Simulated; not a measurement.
# Geometry relaxation, with input and output: Cd

- system: Cd (1 atom in the cell)
- method: DFT PBEsol, scalar-relativistic, plane waves, PAW, no spin polarisation

The structure was made by swapping elements on the sites of another compound; it need not be a known phase. It belongs to a series of runs on one base structure; here: Zn -> Cd on all its sites, cell and atoms relaxed.

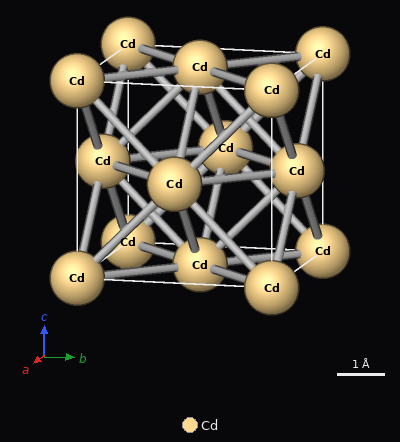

Figure 1. The input geometry (ball-and-stick view of the cell 4 times as large as that of the calculation, set on its symmetry axes, seen slightly off an axis). Near neighbours in the crystal (not all of them lie inside the picture): Cd has 12 Cd at 3.03 Å.

## Input
```yaml
crystal:
  lattice:
    - [0.0, 2.1457529406, 2.1457529406]
    - [2.1457529406, 0.0, 2.1457529406]
    - [2.1457529406, 2.1457529406, 0.0]
  atoms:
    - { symbol: Cd, position: [0.0, 0.0, 0.0] }
basis:
  ecutwfc: 420
kpoints:
  mp_grid: { grid: [16, 16, 16] }
hamiltonian:
  xc: pbesol
scf:
  occupations: { method: gaussian, width: 0.1 }
output:
  forces: true
  stress: true
  eigenvalues: true
  write_density: true
  write_potential: true
  elf: true
  volumetric_format: npy
relax:
  adjacent_minimum: "off"
  f_tol: 0.01
  max_steps: 60
  cell: { stress_tol: 0.1 }
```

Launched with:
```bash
dft run input.yaml --threads 1 --pin off --max-ram 2560MiB --backend cpu --events-out ev --progress --plain --runs-dir out
```

## Log
```
Engine: dft, x86_64-unknown-linux-gnu
Pseudopotentials: kind: paw
Pseudopotential: Cd, paw, valence charge 20, recommended cutoff 420 eV (normal), Cd.paw
Functional definition: PBEsol
  exchange = pbesol_x
  correlation = pbesol_c
Crystal: 1 atoms, lattice volume = 19.759 Å³
Basis set: ecut = 420 eV, 387 PW (Γ), exchange–correlation on 48×48×48 points (8 copies of the dense FFT grid, shifted against one another)
Bands: 14, of which v1, the nominal top of the filled ones, is band 10 counted from 1 (9 counted from 0)
Symmetry: 48 space group operations
Space group: Fm-3m (ITA 225), of the structure as read, at distance tolerance 2.7e-5 Å
k-points: 145 of 4096
Non-local potential: Cd, projectors of the file, l = 0: 3, l = 1: 2, l = 2: 2, l = 3: 1
PAW form: soft (Blöchl's): semilocal exchange-correlation on the pseudo side does not see the compensation charge
PAW frozen core: Cd, regenerated for the run's functional, and the local potential with it (the file was generated under x = pbe(κ = 0.804, μ = 0.2195149727645171), c = pbe(β = 0.06672455060314922))
PAW one-centre angular grid: Cd, 590 points (default); XC on 64 Gauss nodes
Initial density: superposition of atomic densities (neutral atoms: chi_scale 0, normalization atom), corrected by the library's trained network
Initial wavefunctions: pseudopotential atomic-orbital guess
Functional: x = pbesol(κ = 0.804, μ = 0.12345679012345678), c = pbesol(β = 0.046)
SCF iter   1: F=—  HF=-8184.031112 eV  |F-HF|=—  |Δ(HF+E_count)|=         —  Δρ=6.25e-3  dr2=6.30e-3  ethr=1.77e-3  ⟨swp⟩=5.0  Hψ=10171  notcnv=0
preconditioner: auto → none  [metal: Δε(μ)=0.029 eV  Ē_g=16.993 eV  σ=0.100 eV  W_gap=0.16  n_scr=8 (ndim 8)  ℏωp=28.9 eV  f_vac=0.000  D(μ)=0.58/eV (n_scr^D=0)  sad-step TF]
SCF iter   2: F=—  HF=-8184.029234 eV  |F-HF|=—  |Δ(HF+E_count)|=   1.88e-3  Δρ=1.83e-3  dr2=6.49e-4  ethr=3.15e-5  ⟨swp⟩=2.2  Hψ=4139  notcnv=0
SCF iter   3: F=—  HF=-8184.029010 eV  |F-HF|=—  |Δ(HF+E_count)|=   2.24e-4  Δρ=4.78e-4  dr2=1.29e-5  ethr=3.24e-6  ⟨swp⟩=2.1  Hψ=2757  notcnv=0
SCF iter   4: F=—  HF=-8184.028981 eV  |F-HF|=—  |Δ(HF+E_count)|=   2.94e-5  Δρ=5.86e-5  dr2=2.53e-7  ethr=6.46e-8  ⟨swp⟩=2.0  Hψ=3254  notcnv=0
iter 5 did not close the SCF: its close was put off for the readings that it lacked (scf_convergence_deferred on its scf_iter line)
SCF iter   5: F=-8184.028981 eV  HF=-8184.028981 eV  |F-HF|=1.99e-10  |Δ(HF+E_count)|=   1.67e-7  Δρ=3.53e-6  dr2=6.81e-10  ethr=1.26e-9  ⟨swp⟩=2.0  Hψ=3194  notcnv=0
SCF iter   6: F=-8184.028981 eV  HF=-8184.028981 eV  |F-HF|=1.46e-11  |Δ(HF+E_count)|=  5.73e-11  Δρ=4.58e-7  dr2=2.57e-11  ethr=3.41e-12  ⟨swp⟩=3.6  Hψ=8860  notcnv=0
SCF 1 converged in 6 iterations: F = -8184.028981 eV  dr2 = 2.57e-11
  greatest PAW one-centre occupation: 1.000 electrons in one spin orbital (limit 2), on the Cd atom at site 0 (counted from 0), in its partial waves of l = 0
relax step   1: F+E_penalty+E_count = -8184.02898077 eV  Δ(F+E_penalty+E_count) = +0.000e0 eV  max|allowed force component| = 0.000e0 eV/Å  Δτ_max = 0.0000 Å  P = +3.968 GPa  Ω = 19.759 Å³  (6 SCF iters, accepted)
Crystal: 1 atoms, lattice volume = 21.349 Å³
Basis set: ecut = 420 eV, 411 PW (Γ), exchange–correlation on 48×48×48 points (8 copies of the dense FFT grid, shifted against one another)
Initial density: handed on by an earlier stage of this run
Initial wavefunctions: those handed on with the density
iter 1 solved again at ethr=2.54e-5 eV; its pass at ethr=3.10e-3 eV (dr2=5.07e-3 eV) is discarded
SCF iter   1: F=—  HF=-8184.043680 eV  |F-HF|=—  |Δ(HF+E_count)|=         —  Δρ=4.71e-3  dr2=5.45e-3  ethr=2.54e-5  ⟨swp⟩=1.0  Hψ=13947  notcnv=0
preconditioner: auto → none  [metal: Δε(μ)=0.040 eV  Ē_g=16.527 eV  σ=0.100 eV  W_gap=0.22  n_scr=8 (ndim 8)  ℏωp=27.8 eV  f_vac=0.000  D(μ)=0.55/eV (n_scr^D=0)]
SCF iter   2: F=—  HF=-8184.041963 eV  |F-HF|=—  |Δ(HF+E_count)|=   1.72e-3  Δρ=2.00e-3  dr2=3.71e-4  ethr=2.54e-5  ⟨swp⟩=2.0  Hψ=2937  notcnv=0
SCF iter   3: F=—  HF=-8184.041830 eV  |F-HF|=—  |Δ(HF+E_count)|=   1.33e-4  Δρ=5.75e-4  dr2=5.33e-5  ethr=1.85e-6  ⟨swp⟩=2.6  Hψ=3820  notcnv=0
SCF iter   4: F=—  HF=-8184.041770 eV  |F-HF|=—  |Δ(HF+E_count)|=   6.02e-5  Δρ=9.83e-5  dr2=1.21e-6  ethr=2.67e-7  ⟨swp⟩=2.0  Hψ=2779  notcnv=0
SCF iter   5: F=-8184.041769 eV  HF=-8184.041769 eV  |F-HF|=7.25e-10  |Δ(HF+E_count)|=   1.54e-7  Δρ=7.96e-6  dr2=8.02e-9  ethr=5.00e-10  ⟨swp⟩=8.0  Hψ=13633  notcnv=0
SCF 2 converged in 5 iterations: F = -8184.041769 eV  dr2 = 8.02e-9
relax step   2: F+E_penalty+E_count = -8184.04176937 eV  Δ(F+E_penalty+E_count) = -1.279e-2 eV  max|allowed force component| = 0.000e0 eV/Å  Δτ_max = 0.0000 Å  P = -0.910 GPa  Ω = 21.349 Å³  energy of the carried Pulay correction = -4.318e-4 eV  (5 SCF iters, dr2 threshold 1.00e-7 eV, accepted)
Crystal: 1 atoms, lattice volume = 21.033 Å³
iter 1 solved again at ethr=8.97e-7 eV; its pass at ethr=3.10e-3 eV (dr2=1.79e-4 eV) is discarded
SCF iter   1: F=—  HF=-8184.042957 eV  |F-HF|=—  |Δ(HF+E_count)|=         —  Δρ=8.56e-4  dr2=1.75e-4  ethr=8.97e-7  ⟨swp⟩=2.0  Hψ=13415  notcnv=0
preconditioner: auto → none  [metal: Δε(μ)=0.030 eV  Ē_g=16.557 eV  σ=0.100 eV  W_gap=0.17  n_scr=8 (ndim 8)  ℏωp=28.0 eV  f_vac=0.000  D(μ)=0.57/eV (n_scr^D=0)]
SCF iter   2: F=—  HF=-8184.042906 eV  |F-HF|=—  |Δ(HF+E_count)|=   5.10e-5  Δρ=3.56e-4  dr2=1.16e-5  ethr=8.73e-7  ⟨swp⟩=2.1  Hψ=2937  notcnv=0
SCF iter   3: F=—  HF=-8184.042879 eV  |F-HF|=—  |Δ(HF+E_count)|=   2.65e-5  Δρ=1.01e-4  dr2=1.60e-6  ethr=5.79e-8  ⟨swp⟩=2.3  Hψ=3514  notcnv=0
SCF iter   4: F=-8184.042879 eV  HF=-8184.042879 eV  |F-HF|=8.66e-9  |Δ(HF+E_count)|=   6.08e-7  Δρ=1.66e-5  dr2=3.44e-8  ethr=5.00e-10  ⟨swp⟩=5.2  Hψ=10877  notcnv=0
SCF 3 converged in 4 iterations: F = -8184.042879 eV  dr2 = 3.44e-8
relax step   3: F+E_penalty+E_count = -8184.04287866 eV  Δ(F+E_penalty+E_count) = -1.109e-3 eV  max|allowed force component| = 0.000e0 eV/Å  Δτ_max = 0.0000 Å  P = -0.120 GPa  Ω = 21.033 Å³  energy of the carried Pulay correction = -3.487e-4 eV  (4 SCF iters, dr2 threshold 1.00e-7 eV, accepted)
Crystal: 1 atoms, lattice volume = 20.986 Å³
iter 1 solved again at ethr=1.55e-8 eV; its pass at ethr=3.10e-3 eV (dr2=3.10e-6 eV) is discarded
SCF iter   1: F=—  HF=-8184.042910 eV  |F-HF|=—  |Δ(HF+E_count)|=         —  Δρ=1.35e-4  dr2=4.51e-6  ethr=1.55e-8  ⟨swp⟩=2.0  Hψ=13074  notcnv=0
preconditioner: auto → none  [metal: Δε(μ)=0.029 eV  Ē_g=16.584 eV  σ=0.100 eV  W_gap=0.16  n_scr=8 (ndim 8)  ℏωp=28.1 eV  f_vac=0.000  D(μ)=0.57/eV (n_scr^D=0)]
SCF iter   2: F=—  HF=-8184.042908 eV  |F-HF|=—  |Δ(HF+E_count)|=   1.56e-6  Δρ=6.10e-5  dr2=3.34e-7  ethr=1.55e-8  ⟨swp⟩=2.0  Hψ=2919  notcnv=0
SCF iter   3: F=—  HF=-8184.042908 eV  |F-HF|=—  |Δ(HF+E_count)|=   1.34e-7  Δρ=1.89e-5  dr2=5.65e-8  ethr=1.79e-10  ⟨swp⟩=7.9  Hψ=13218  notcnv=0
SCF iter   4: F=-8184.042908 eV  HF=-8184.042908 eV  |F-HF|=9.33e-10  |Δ(HF+E_count)|=   1.59e-8  Δρ=4.96e-6  dr2=3.43e-9  ethr=1.79e-10  ⟨swp⟩=5.8  Hψ=8767  notcnv=0
SCF 4 converged in 4 iterations: F = -8184.042908 eV  dr2 = 3.43e-9
relax step   4: F+E_penalty+E_count = -8184.04290797 eV  Δ(F+E_penalty+E_count) = -2.931e-5 eV  max|allowed force component| = 0.000e0 eV/Å  Δτ_max = 0.0000 Å  P = +0.005 GPa  Ω = 20.986 Å³  energy of the carried Pulay correction = -3.362e-4 eV  (4 SCF iters, dr2 threshold 3.58e-8 eV, accepted)
Initial wavefunctions: pseudopotential atomic-orbital guess (no wavefunctions were taken with the density)
iter 1 solved again at ethr=3.42e-9 eV; its pass at ethr=3.10e-3 eV (dr2=6.84e-7 eV) is discarded
SCF iter   1: F=—  HF=-8184.043190 eV  |F-HF|=—  |Δ(HF+E_count)|=         —  Δρ=1.27e-4  dr2=5.84e-7  ethr=3.42e-9  ⟨swp⟩=3.1  Hψ=15980  notcnv=0
preconditioner: auto → none  [metal: Δε(μ)=0.029 eV  Ē_g=16.586 eV  σ=0.100 eV  W_gap=0.16  n_scr=8 (ndim 8)  ℏωp=28.1 eV  f_vac=0.000  D(μ)=0.57/eV (n_scr^D=0)]
SCF iter   2: F=—  HF=-8184.043190 eV  |F-HF|=—  |Δ(HF+E_count)|=   2.20e-7  Δρ=5.62e-5  dr2=1.46e-7  ethr=2.92e-9  ⟨swp⟩=2.4  Hψ=3545  notcnv=0
SCF iter   3: F=—  HF=-8184.043190 eV  |F-HF|=—  |Δ(HF+E_count)|=   4.12e-8  Δρ=2.02e-5  dr2=2.88e-8  ethr=7.29e-10  ⟨swp⟩=2.0  Hψ=2843  notcnv=0
SCF iter   4: F=—  HF=-8184.043190 eV  |F-HF|=—  |Δ(HF+E_count)|=   3.23e-9  Δρ=2.61e-6  dr2=4.03e-10  ethr=1.44e-10  ⟨swp⟩=2.0  Hψ=3207  notcnv=0
SCF iter   5: F=-8184.043190 eV  HF=-8184.043190 eV  |F-HF|=0.00e0  |Δ(HF+E_count)|=  3.34e-10  Δρ=5.36e-8  dr2=2.47e-13  ethr=1.00e-12  ⟨swp⟩=4.9  Hψ=7184  notcnv=0
SCF 5 converged in 5 iterations: F = -8184.043190 eV  dr2 = 2.47e-13
relax step   5: F+E_penalty+E_count = -8184.04318973 eV  Δ(F+E_penalty+E_count) = -2.818e-4 eV  max|allowed force component| = 0.000e0 eV/Å  Δτ_max = 0.0000 Å  P = -0.010 GPa  Ω = 20.986 Å³  stress off target by 1.02e-2 GPa  SCF on the basis re-selected at this cell (its energy is not comparable with the rows above)  (5 SCF iters)
```

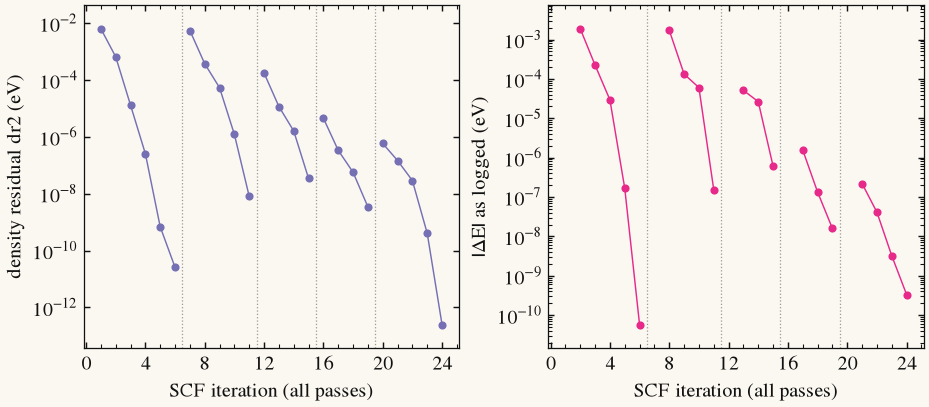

Figure 2. Convergence of the self-consistent field: density residual dr2 and size of the energy change against the SCF iteration. The dotted lines part the SCF passes of the relaxation: geometry steps, rejected trials and re-solves on a re-selected basis. The 5 passes take 4 to 6 iterations each, 24 in all.

```
basis re-selected at this cell: Δ(F+E_penalty+E_count) = -2.818e-4 eV, ΔP = -0.015 GPa vs the last step (what re-selecting the basis moved, of the pressure what is left beyond the Pulay correction that the steps carried, after the strain that the cell walked since its last selection, with what the two solves' SCF thresholds leave and, on support functions, any second-order correction that the steps lacked; it is no measure of the basis error at this ecutwfc). This SCF's stress stands 1.02e-2 GPa from its target on what of the cell is left free (relax.cell.stress_tol is 1.00e-1 GPa) and its largest allowed force component is 0.00e0 eV/Å (relax.f_tol is 1.00e-2 eV/Å): within both
SCF converged after 5 iterations
Free energy (F): -8184.043190 eV
Harris-Foulkes:  -8184.043190 eV  (|F-HF|=0.00e0)
Internal energy: -8184.040327 eV  (E = F + TS)
E sigma→0 (E₀):  -8184.041758 eV
Entropy (-TS):   -0.002863 eV (-2.863 meV/atom)
Fermi energy:    15.004555 eV
--- Per-component energies (eV) ---
  E_band       = -385.907482
  E_kinetic    = 505.047116
  E_local      = -2874.159756  (includes V_loc(G=0)·N_el)
  E_nonlocal   = 35.195712
  E_hartree    = 1353.735320
  E_xc         = -175.989450
  E_vxc        = -221.752189  (∫ρ·V_xc dr)
  E_paw        = -4012.591147  (= ΣΔE_a)
  E_vpaw       = -537.709044  (= ΣTr[D̂ρ^β])
  E_aug_tail   = 0.000011  (compensation charges beyond the density's cutoff)
  E_ewald      = -3015.620094
  E_core_change = 0.341960  (= ΣΔE_core)
  E_smearing   = -0.002863  (= −TS)
  E_closure    = 0.000000  (closes the sum)
  Σ components = -8184.043190   (vs F -8184.043190, Δ=0.00e0)
--- Forces (eV/Å), atoms counted from 1 ---
  atom   1  Cd    -0.00000000     0.00000000    -0.00000000
  max |Σ_I F_I| component: 3.49e-32 eV/Å
--- Stress (GPa, compression-positive) ---
       -0.010162       0.000000       0.000000
        0.000000      -0.010162       0.000000
        0.000000       0.000000      -0.010162
  P = ⅓ Tr σ = -0.0102 GPa (-0.102 kbar)
--- Band table (eV; the first three rows and the last of 145) ---
  k-point 0: bands = ["-87.8913", "-48.9498", "-48.9498", "-48.9498", "5.8327", "5.8327", "5.8327", "5.8907", "6.3331", "6.3331", "28.2596", "29.9798", "29.9798", "29.9798"]
  k-point 1: bands = ["-87.8912", "-48.9514", "-48.9500", "-48.9500", "5.8136", "5.8507", "5.8507", "6.0031", "6.3284", "6.3284", "27.9635", "29.0359", "29.8711", "29.8711"]
  k-point 2: bands = ["-87.8908", "-48.9559", "-48.9508", "-48.9508", "5.7492", "5.8952", "5.8952", "6.3229", "6.3229", "6.3505", "26.0964", "28.6979", "29.5913", "29.5913"]
  k-point 144: bands = ["-87.8869", "-48.9781", "-48.9781", "-48.9666", "5.5639", "5.8255", "5.8255", "6.3968", "6.8459", "17.0794", "17.0794", "17.1631", "18.8590", "32.8025"]
--- Relaxed structure (4 steps of the walk, 4 accepted, 1 SCFs on fresh bases) ---
  F+E_penalty+E_count = -8184.04318973 eV   max|allowed force component| = 0.000e0 eV/Å   (the final SCF, on the basis selected at the relaxed cell)
  cell:  # Å, volume = 20.9862 Å³
    - [4.5858348296060325e-34, 2.1892806911618146, 2.1892806911618146]
    - [2.1892806911618146, 1.0955049870725519e-33, 2.1892806911618146]
    - [2.1892806911618146, 2.1892806911618146, 5.85967783782993e-34]
  atoms:
    - { symbol: Cd, position: [0.0, 0.0, 0.0] }
```

## Trajectory as extended XYZ (Å, eV, eV/Å), 5 frames, from step=1 to step=5
```
1
Lattice="0.0000 2.1458 2.1458 2.1458 0.0000 2.1458 2.1458 2.1458 0.0000" Properties=species:S:1:pos:R:3:forces:R:3 step=1 energy=-8184.02898 pressure_GPa=3.97
Cd    0.0000    0.0000    0.0000    0.0000   0.0000   0.0000
1
Lattice="0.0000 2.2018 2.2018 2.2018 0.0000 2.2018 2.2018 2.2018 0.0000" Properties=species:S:1:pos:R:3:forces:R:3 step=2 energy=-8184.04177 pressure_GPa=-0.91
Cd    0.0000    0.0000    0.0000    0.0000   0.0000   0.0000
1
Lattice="0.0000 2.1909 2.1909 2.1909 0.0000 2.1909 2.1909 2.1909 0.0000" Properties=species:S:1:pos:R:3:forces:R:3 step=3 energy=-8184.04288 pressure_GPa=-0.12
Cd    0.0000    0.0000    0.0000    0.0000   0.0000   0.0000
1
Lattice="0.0000 2.1893 2.1893 2.1893 0.0000 2.1893 2.1893 2.1893 0.0000" Properties=species:S:1:pos:R:3:forces:R:3 step=4 energy=-8184.04291 pressure_GPa=0.00
Cd    0.0000    0.0000    0.0000    0.0000   0.0000   0.0000
1
Lattice="0.0000 2.1893 2.1893 2.1893 0.0000 2.1893 2.1893 2.1893 0.0000" Properties=species:S:1:pos:R:3:forces:R:3 step=5 energy=-8184.04319 pressure_GPa=-0.01
Cd    0.0000    0.0000    0.0000    0.0000   0.0000   0.0000
```

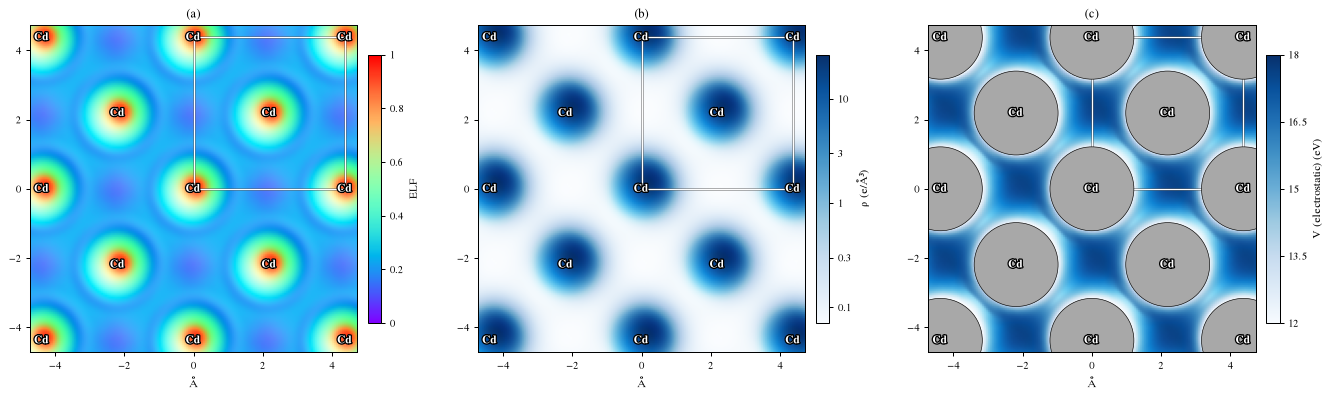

Figure 3. (a) electron localisation function; (b) valence charge density (pseudo); (c) electrostatic potential (local pseudopotential plus Hartree) felt by an electron on the (010) plane of the conventional cell. Grey discs, where drawn, cover atomic cores. The section cuts through Cd sites. Cd–Cd (3.10 Å): ρ is about 0.16 e/Å³ halfway; the ELF is about 0.20 at the midpoint; no localised pair between them. Away from the nuclei the density in this plane falls to 0.07 e/Å³ at its lowest. The strong features right at Cd lie inside the PAW spheres (semicore, d or f shells) and say nothing about bonding. Outside the cores the potential energy rises away from the atoms and is highest about 2.2 Å from the nearest atoms; outside the discs it spans about 6 eV, and its zero is arbitrary. The plotted fields are those of the smooth pseudo-waves, so they aren't physical inside the PAW spheres.

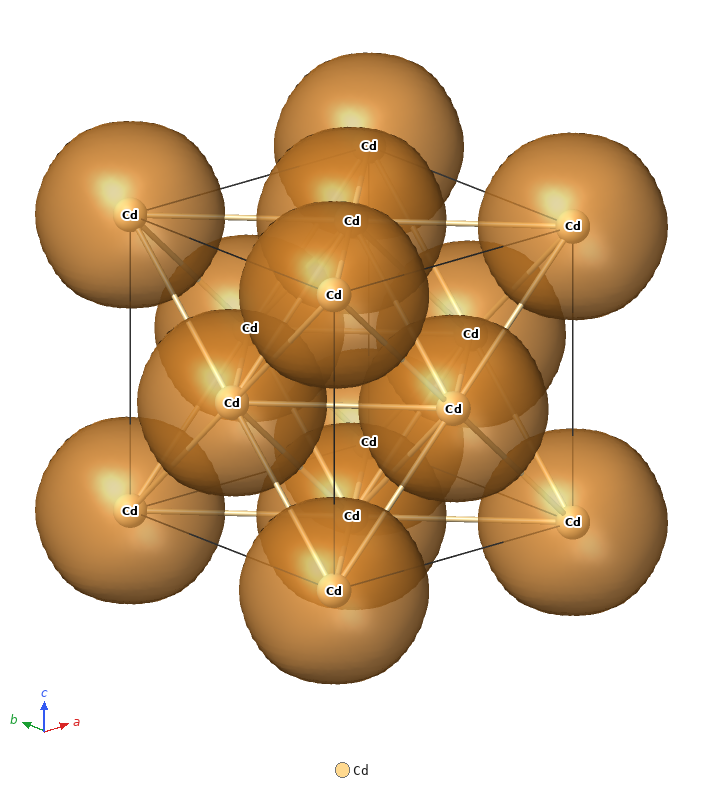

Figure 4. Isosurface of the valence pseudo-density at 0.2 e/Å³ (orange), seen at an oblique angle. Sticks mark near contacts. The outline is the cell set on symmetry axes. At this value the density breaks into separate islands; it holds about 90 % of the electrons treated as valence (semicore included). It is pinched off along the Cd–Cd (3.10 Å) contacts. On the grid the lowest density along these lines, outside the cores, is 0.16 e/Å³ (Cd–Cd, 3.10 Å).

## Results in brief

- outcome: converged
- space group (tolerance 0.01 Å): Fm-3m (225)
- electrons treated: 20
- free energy: −8184.0432 eV
- Fermi energy: 15.005 eV
- gap on the k-point mesh: none (metallic)
- pressure: −0.01 GPa
- final volume: 20.99 Å³
- largest force (length of the vector) at the end: under 0.001 eV/Å
- final cell: a = 3.096 Å, b = 3.096 Å, c = 3.096 Å, α = 60.00°, β = 60.00°, γ = 60.00°
- hardware: 1 thread of Intel Xeon @ 2.50GHz (Skylake/Cascade Lake), 64 GiB of memory available, shared host
- wall time: 14 s
- peak memory: 0.39 GiB
